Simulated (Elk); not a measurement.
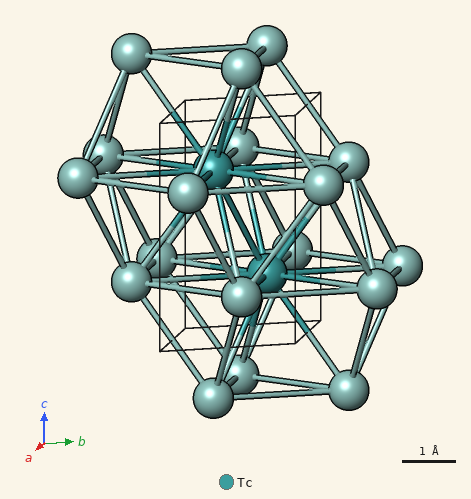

An orthographic ball-and-stick view of the structure, slightly off an axis. One conventional unit cell is outlined, and atoms on its boundary appear in each equivalent place. Outside the box, the atoms bonded to those within are drawn, in fainter colours.

### Give the number of atoms in the outlined cell.

2 (technetium), counting shared atoms by their share.

### State the lattice type.

Primitive hexagonal.

### Give the prototype.

Hexagonal close-packed (Mg type).

### What lies around Tc?

Twelve Tc in an anticuboctahedral arrangement at about 2.7 Å.

### What is the topology of the bonding, in broad terms?

The bonds build a three-dimensional framework.

It goes back to a structure listed in the Materials Project. Earlier steps of the study may have refined or changed the cell and positions. Elk was used for an electronic-structure calculation on it.

The Elk run behind this (2 atoms in its input) took 42 s (wall time) on one thread (processor not recorded).
